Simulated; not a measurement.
**Density-of-states calculation of ThPd2B2C (part 3 of 3)**

The same run, continued: ThPd2B2C (I4/mmm, 6 atoms in the cell); DFT CAM-B3LYP, scalar-relativistic, plane waves, PAW, no spin polarisation; cutoff 420 eV, 6×6×6 k-mesh, Gaussian smearing of 0.05 eV. The structure derives from a Materials Project entry.

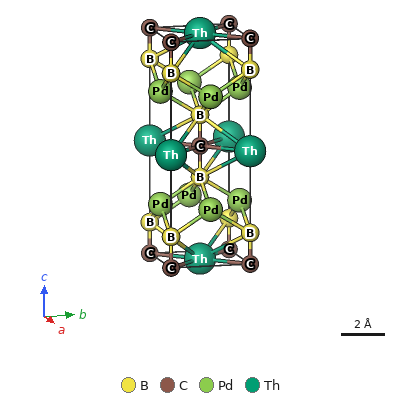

Figure 1. The structure as given in the input (ball-and-stick view of the cell 2 times as large as that of the calculation, set on its symmetry axes, seen slightly off an axis).

What the program printed, continued
```
SCF iter   1: F=—  HF=-27818.195325 eV  |F-HF|=—  |Δ(HF+E_count)|=         —  Δρ=1.49e-4  dr2=2.63e-4  ethr=3.91e-7  ⟨swp⟩=3.8  Hψ=2737  notcnv=0
preconditioner: auto → none  [insulator: Δε(μ)=0.282 eV  Ē_g=14.918 eV  σ=0.050 eV  W_gap=0.50  n_scr=32 (ndim 8)  ℏωp=26.3 eV  f_vac=0.000  D(μ)=0.42/eV (n_scr^D=0)]
SCF iter   2: F=—  HF=-27818.195318 eV  |F-HF|=—  |Δ(HF+E_count)|=   6.56e-6  Δρ=4.97e-5  dr2=2.45e-4  ethr=3.78e-8  ⟨swp⟩=3.0  Hψ=2611  notcnv=0
SCF iter   3: F=—  HF=-27818.195318 eV  |F-HF|=—  |Δ(HF+E_count)|=   2.37e-7  Δρ=1.37e-5  dr2=2.45e-4  ethr=1.29e-9  ⟨swp⟩=3.0  Hψ=2488  notcnv=0
SCF iter   4: F=—  HF=-27818.198693 eV  |F-HF|=—  |Δ(HF+E_count)|=   3.37e-3  Δρ=1.20e-4  dr2=2.18e-5  ethr=6.29e-11  ⟨swp⟩=5.3  Hψ=5426  notcnv=0  defer=1
SCF iter   5: F=—  HF=-27818.198688 eV  |F-HF|=—  |Δ(HF+E_count)|=   4.37e-6  Δρ=9.94e-6  dr2=6.83e-6  ethr=6.29e-11  ⟨swp⟩=5.0  Hψ=4819  notcnv=0
SCF iter   6: F=—  HF=-27818.198688 eV  |F-HF|=—  |Δ(HF+E_count)|=   6.92e-9  Δρ=2.68e-6  dr2=6.79e-6  ethr=5.80e-11  ⟨swp⟩=3.0  Hψ=2504  notcnv=0
SCF iter   7: F=—  HF=-27818.198718 eV  |F-HF|=—  |Δ(HF+E_count)|=   2.95e-5  Δρ=3.14e-5  dr2=1.53e-6  ethr=1.06e-11  ⟨swp⟩=5.3  Hψ=4471  notcnv=0  defer=1
SCF iter   8: F=—  HF=-27818.198718 eV  |F-HF|=—  |Δ(HF+E_count)|=   1.36e-7  Δρ=2.37e-6  dr2=1.13e-6  ethr=1.06e-11  ⟨swp⟩=4.5  Hψ=3672  notcnv=0
Mixer restart at iter 8: flushing history
SCF iter   9: F=—  HF=-27818.198721 eV  |F-HF|=—  |Δ(HF+E_count)|=   3.16e-6  Δρ=1.33e-5  dr2=3.64e-7  ethr=3.95e-12  ⟨swp⟩=5.3  Hψ=4221  notcnv=0  defer=1
SCF iter  10: F=—  HF=-27818.198721 eV  |F-HF|=—  |Δ(HF+E_count)|=   7.03e-7  Δρ=8.32e-6  dr2=1.76e-7  ethr=3.95e-12  ⟨swp⟩=4.7  Hψ=3532  notcnv=0  defer=1
SCF iter  11: F=—  HF=-27818.198722 eV  |F-HF|=—  |Δ(HF+E_count)|=   5.56e-7  Δρ=1.39e-5  dr2=2.87e-7  ethr=3.95e-12  ⟨swp⟩=5.1  Hψ=4123  notcnv=0  defer=1
SCF iter  12: F=—  HF=-27818.198722 eV  |F-HF|=—  |Δ(HF+E_count)|=   6.24e-8  Δρ=1.94e-6  dr2=6.65e-9  ethr=3.95e-12  ⟨swp⟩=5.1  Hψ=3674  notcnv=0  defer=1
SCF iter  13: F=—  HF=-27818.198722 eV  |F-HF|=—  |Δ(HF+E_count)|=   9.36e-9  Δρ=9.66e-7  dr2=2.06e-9  ethr=3.95e-12  ⟨swp⟩=3.5  Hψ=2523  notcnv=0  defer=2
SCF iter  14: F=—  HF=-27818.198722 eV  |F-HF|=—  |Δ(HF+E_count)|=   1.90e-9  Δρ=3.03e-7  dr2=1.67e-10  ethr=1.82e-12  ⟨swp⟩=3.4  Hψ=2637  notcnv=0  defer=3
SCF iter  15: F=-27818.198722 eV  HF=-27818.198722 eV  |F-HF|=0.00e0  |Δ(HF+E_count)|=  2.51e-10  Δρ=1.40e-7  dr2=2.79e-11  ethr=1.29e-12 (applied; sched 1.00e-12)  ⟨swp⟩=2.6  Hψ=2222  notcnv=0
SCF 10 converged in 15 iterations: F = -27818.198722 eV  dr2 = 2.79e-11
  Residual-converged pass: ⟨swp⟩=3.0  Hψ=2746  notcnv=0  max |occ|·‖R‖ = 2.5e-7 eV (tolerance 2.7e-7 eV)  dr2=2.91e-11  dr2_onsite=5.18e-13  max |Δocc| = 8.4e-23
hybrid outer 9: dexx = +5.011e-5 eV, tail = 9.75e-7 eV, Δε = 7.57e-3 eV (about 1.43e-3 eV left of the loop's levels), ΔF = 5.51e-3 eV/Å (tail 1.04e-3)
Exchange kernel: α = 0.1900 at short range, 0.6500 at long range (ω = 0.6236 Å⁻¹), several ranges, Wigner–Seitz truncation, v(0) = 14663.8802 eV·Å³, q-mesh 6×6×6, nearest image of the exchange supercell L = 23.09 Å, pair-density grid 25×25×40, without the augmentation charges, whose exchange is taken in its separable form by FFT convolution over the k-point mesh (the finest that the files' search goes to), smooth part of the exact exchange by density-matrix convolution
Frozen-core exchange: fock
SCF iter   1: F=—  HF=-27818.198722 eV  |F-HF|=—  |Δ(HF+E_count)|=         —  Δρ=8.60e-7  dr2=8.81e-10  ethr=2.98e-10  ⟨swp⟩=6.4  Hψ=3417  notcnv=0
preconditioner: auto → none  [insulator: Δε(μ)=0.276 eV  Ē_g=14.922 eV  σ=0.050 eV  W_gap=0.50  n_scr=32 (ndim 8)  ℏωp=26.3 eV  f_vac=0.000  D(μ)=0.42/eV (n_scr^D=0)]
SCF iter   2: F=-27818.198722 eV  HF=-27818.198722 eV  |F-HF|=1.89e-10  |Δ(HF+E_count)|=   1.81e-9  Δρ=5.72e-7  dr2=2.94e-10  ethr=1.81e-12 (applied; sched 1.02e-12)  ⟨swp⟩=4.5  Hψ=3005  notcnv=0  defer=4
SCF 11 converged in 2 iterations: F = -27818.198722 eV  dr2 = 2.94e-10
  Residual-converged pass: ⟨swp⟩=3.0  Hψ=2912  notcnv=0  max |occ|·‖R‖ = 2.6e-7 eV (tolerance 2.7e-7 eV)  dr2=2.93e-10  dr2_onsite=8.85e-12  max |Δocc| = 3.3e-24
```

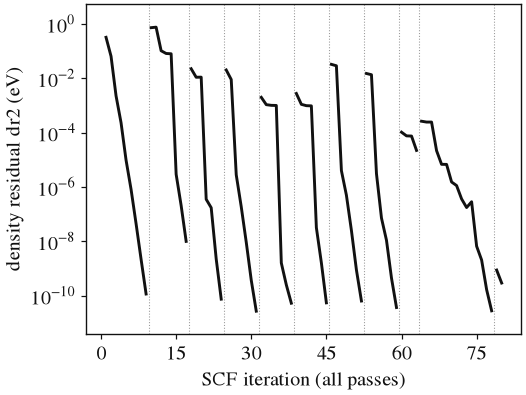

Figure 2. Convergence of the self-consistent field: density residual dr2 against the SCF iteration. The run starts with a semilocal functional; after that each stretch between dotted lines is one SCF of the hybrid functional between two exact rebuilds of the exchange operator by the outer loop. Early passes are stopped at a loose threshold. The 11 passes take 2 to 15 iterations each, 80 in all.

```
hybrid outer 10: dexx = +2.852e-9 eV, tail = 1.49e-9 eV, Δε = 6.91e-5 eV (about 3.85e-5 eV left of the loop's levels), ΔF = 2.82e-5 eV/Å (tail 5.65e-5)
hybrid SCF converged: 10 outer / 71 inner (+9 warm-up), last move |dexx| = 2.85e-9 eV, tail = 1.49e-9 eV
Stability not checked: this state was not tested for a lower state beside it, because the functional holds exact exchange (a hybrid, or Hartree-Fock), whose exchange loop this test does not read (fock_operator; see scf.lower_state_search)
Free energy (F): -27818.198722 eV
Frozen-core exchange: fock
Harris-Foulkes:  -27818.198722 eV  (|F-HF|=1.89e-10)
Internal energy: -27818.198200 eV  (E = F + TS)
E sigma→0 (E₀):  -27818.198461 eV
Entropy (-TS):   -0.000522 eV (-0.087 meV/atom)
Fermi energy:    17.122818 eV
--- Per-component energies (eV) ---
  E_band       = -507.810993
  E_kinetic    = 1442.609120
  E_local      = -5661.464157  (includes V_loc(G=0)·N_el)
  E_nonlocal   = 634.461948
  E_hartree    = 2371.520280
  E_xc         = -572.632801
  E_vxc        = -509.239051  (∫ρ·V_xc dr)
  E_exx        = -276.373837  (= α·E_x^exact, valence–valence)
  E_paw        = -19869.427246  (= ΣΔE_a)
  E_vpaw       = -604.473251  (= ΣTr[D̂ρ^β])
  E_aug_tail   = 0.000449  (compensation charges beyond the density's cutoff)
  E_ewald      = -5886.176187
  E_core_change = -0.715768  (= ΣΔE_core)
  E_smearing   = -0.000522  (= −TS)
  E_closure    = 0.000000  (closes the sum)
  Σ components = -27818.198722   (vs F -27818.198722, Δ=0.00e0)
--- Forces (eV/Å), atoms counted from 1 ---
  atom   1  B      0.00000000     0.00000000    -0.86656378
  atom   2  B     -0.00000000     0.00000000     0.86656378
  atom   3  C     -0.00000000     0.00000000     0.00000000
  atom   4  Pd    -0.00000000     0.00000000    -0.00000000
  atom   5  Pd     0.00000000     0.00000000     0.00000000
  atom   6  Th    -0.00000000    -0.00000000     0.00000000
  max |Σ_I F_I| component: 3.33e-16 eV/Å
--- Stress (GPa, compression-positive) ---
        1.849804      -0.000000       0.000000
       -0.000000       1.849804      -0.000000
        0.000000      -0.000000      -5.431358
  P = ⅓ Tr σ = -0.5773 GPa (-5.773 kbar)
--- Band table (eV; the first three rows and the last of 30) ---
  k-point 0: bands = ["-74.0973", "-74.0514", "-38.8463", "-38.8463", "-38.7560", "-38.7096", "-38.5773", "-38.5773", "-28.1401", "-4.7445", "-4.4665", "-4.4665", "-0.4750", "4.8947", "5.6482", "7.8254", "8.8607", "8.8607", "8.9204", "10.3929", "11.5832", "11.5951", "11.5951", "12.8626", "12.8626", "12.8879", "14.6238", "14.6238", "14.7267", "15.0517", "17.8075", "21.5164", "21.6728", "22.0881", "22.1362", "22.3949", "22.4258", "22.4258", "22.9827", "23.3061", "23.3061", "25.5531", "25.5531", "26.7361"]
  k-point 1: bands = ["-74.0917", "-74.0573", "-38.8517", "-38.7742", "-38.7504", "-38.7153", "-38.6506", "-38.5727", "-28.1203", "-4.9396", "-4.6845", "-4.6716", "0.4129", "4.8384", "6.2752", "8.0360", "8.1465", "9.2752", "9.3967", "10.2966", "10.8220", "10.9503", "11.7025", "11.9756", "12.1993", "12.3954", "12.7174", "15.0685", "16.2151", "17.3984", "18.0743", "21.8999", "21.9135", "22.0553", "22.1366", "22.2297", "22.2430", "22.7640", "23.4621", "23.4751", "23.5150", "25.4190", "25.4998", "26.2256"]
  k-point 2: bands = ["-74.0802", "-74.0687", "-38.8625", "-38.7961", "-38.7383", "-38.7275", "-38.6305", "-38.5631", "-28.0810", "-5.3153", "-5.0929", "-4.5380", "0.4725", "4.8174", "7.5663", "8.0550", "9.1659", "9.2272", "9.9231", "10.1685", "10.2075", "10.5244", "10.7424", "11.7326", "12.2005", "12.5513", "12.6889", "14.0023", "14.5945", "17.1228", "20.5775", "21.2956", "21.3769", "21.8577", "22.2155", "22.3217", "22.4230", "23.2929", "23.4991", "24.3518", "24.4402", "24.5506", "25.3267", "25.3424"]
  k-point 29: bands = ["-74.0973", "-74.0514", "-38.8468", "-38.8468", "-38.7561", "-38.7098", "-38.5778", "-38.5778", "-28.1383", "-4.8598", "-4.4544", "-4.4544", "-0.3236", "4.3584", "6.7541", "7.4916", "8.8077", "8.8077", "8.9226", "10.5868", "10.5868", "11.0147", "11.9116", "12.8939", "12.9331", "12.9331", "12.9873", "14.8324", "18.2953", "19.6168", "19.6168", "20.7616", "21.4738", "21.4738", "21.7089", "22.1295", "22.1963", "22.2525", "22.9859", "22.9859", "24.2730", "24.2730", "24.2932", "24.5677"]
--- Löwdin populations: 6 sites ---
  site symbol       q [e]
     0      B      3.7522
     1      B      3.7522
     2      C      4.4750
     3     Pd     17.1627
     4     Pd     17.1627
     5     Th     11.3643
  spilling = 0.005706 (of n_electrons = 58.000000)
--- Occupation matrices: 1 shell (Löwdin-built; ε = 2.00e-2, provisional) ---
  Th5 f_5F: site group D4h (4/mmm)
  Th5 f_5F -      Tr n = 0.2255  λ = 0.020 0.021 0.021 0.024 0.033 0.053 0.053  [7× z3 0.14 Eu(0.57)]
  Tr n, λ and their labels are of the run-group-symmetrised matrices; stabiliser: 32 of 32 elements of G0×{1,Θ} (closed), max defect 2.0e-16 at τ = 4.2e-3
```

File populations.tsv
```
# site	symbol	l	j	q
# orbitals = lowdin
# n_electrons = 58.000000
# spilling = 0.005706
# projection_atom_Th: [Xe 4f14 5d10] 5f0 6s2 6p6 6d2 7s2
0	B	0_2S	-	1.046679
0	B	1_2P	-	2.705474
1	B	0_2S	-	1.046679
1	B	1_2P	-	2.705474
2	C	0_2S	-	1.022574
2	C	1_2P	-	3.452452
3	Pd	0_4S	-	1.990653
3	Pd	1_4P	-	5.985332
3	Pd	2_4D	-	9.186708
4	Pd	0_4S	-	1.990653
4	Pd	1_4P	-	5.985332
4	Pd	2_4D	-	9.186708
5	Th	0_6S	-	1.942558
5	Th	0_7S	-	0.475755
5	Th	1_6P	-	5.971883
5	Th	2_6D	-	2.523149
5	Th	3_5F	-	0.451005
```

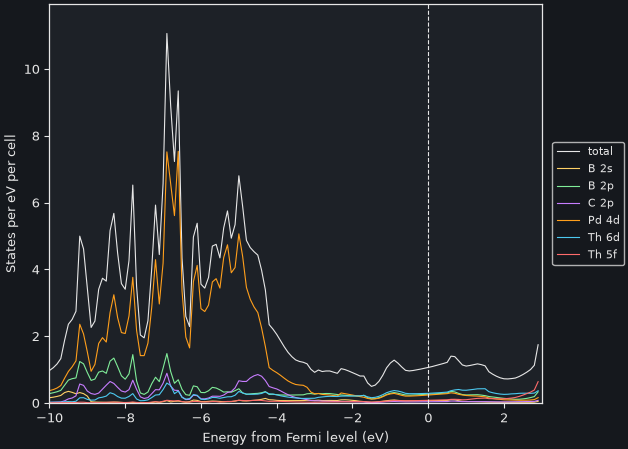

Figure 3. Density of states (projected on Löwdin-orthogonalised atomic shells), with energies from the Fermi level. There are states at the Fermi level: a metal at this level of theory.

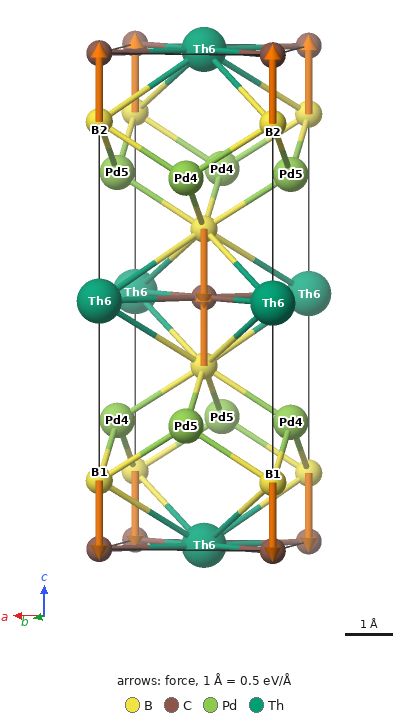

Figure 4. Forces on the atoms as orange arrows (ball-and-stick view of the cell 2 times as large as that of the calculation, set on its symmetry axes, seen at an oblique angle; atoms are numbered from 1 in the order of the input). The largest act on B1, B2 (0.87 eV/Å). The geometry is not a stationary point of this energy.

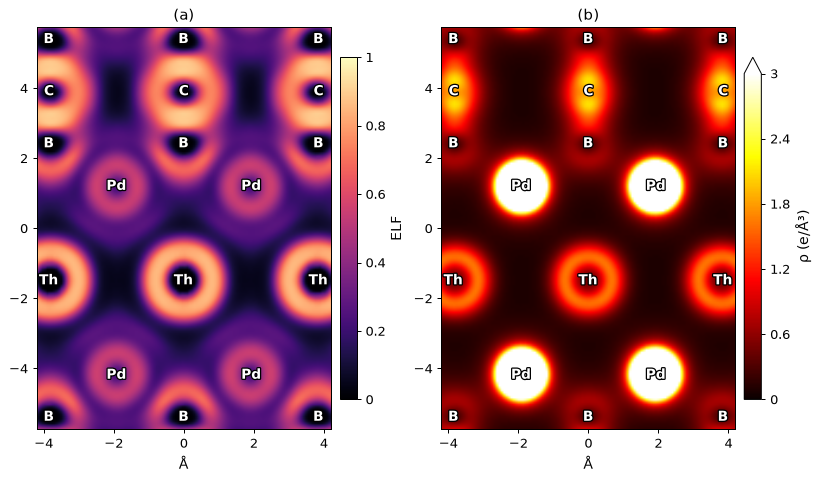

Figure 5. (a) electron localisation function; (b) valence electron density on the (010) plane of the conventional cell. Atoms in the plane: B, C, Pd and Th. B–C (1.49 Å): ρ is about 1.5 e/Å³ halfway; the ELF peaks at about 0.90 between the atoms, which marks a covalent bond. B–Pd (2.27 Å): ρ at the midpoint is about 0.55 e/Å³, with its minimum of 0.47 e/Å³ about 1.0 Å from B; the ELF peaks at about 0.70 in the valence shell of B, 0.7 Å from its nucleus, and drops to about 0.25 between the two atoms. Away from the nuclei the density in this plane falls to 0.08 e/Å³ at its lowest. The strong features right at Pd and Th lie inside the PAW spheres (semicore, d or f shells) and say nothing about bonding. In a PAW calculation such maps are meaningful between the atoms, not at the nuclei.

The run was set up as follows.

Input file
```yaml
crystal:
  lattice:
    - [-1.9238691339, 1.9238691339, 5.3916832629]
    - [1.9238691339, -1.9238691339, 5.3916832629]
    - [1.9238691339, 1.9238691339, -5.3916832629]
  atoms:
    - { symbol: B, position: [0.1380339403, 0.1380339403, 0.0] }
    - { symbol: B, position: [0.8619660597, 0.8619660597, 0.0] }
    - { symbol: C, position: [0.0, 0.0, 0.0] }
    - { symbol: Pd, position: [0.75, 0.25, 0.5] }
    - { symbol: Pd, position: [0.25, 0.75, 0.5] }
    - { symbol: Th, position: [0.5, 0.5, 0.0] }
basis:
  ecutwfc: 420
  ecutrho_ratio: 4
kpoints:
  mp_grid: { grid: [6, 6, 6] }
hamiltonian:
  xc: cam_b3lyp
scf:
  occupations: { method: gaussian, width: 0.05 }
  n_extra_bands: 15
output:
  forces: true
  stress: true
  eigenvalues: true
  populations: true
  hubbard: { sites: [{ species: Th, l: f }] }
  dos: { projected: true, de: 0.02 }
  write_density: true
  write_potential: true
  elf: true
  volumetric_format: npy
```

Launched with:
```bash
dft run input.yaml --threads 8 --pin off --max-ram 12288MiB --backend cpu --events-out ev --progress --plain --runs-dir out
```

Summary

| quantity | value |
| --- | --- |
| outcome | converged |
| space group (tolerance 0.01 Å) | I4/mmm (139) |
| electrons treated | 58 |
| free energy | −27818.1987 eV |
| Fermi energy | 17.123 eV |
| gap on the k-point mesh | none (metallic) |
| pressure | −0.58 GPa |
| largest force (length of the vector) | 0.867 eV/Å |
| hardware | 8 threads of Arm Neoverse V1, 24 GiB of memory available, shared host |
| wall time | 90 s (CPU time 9.9 min) |
| peak memory | 5 GiB |

The program warns: the exchange loop's threshold is looser than advised for the stress; the SCF threshold is looser than advised for the printed stress. Spin–orbit coupling is left out, which matters for Th.
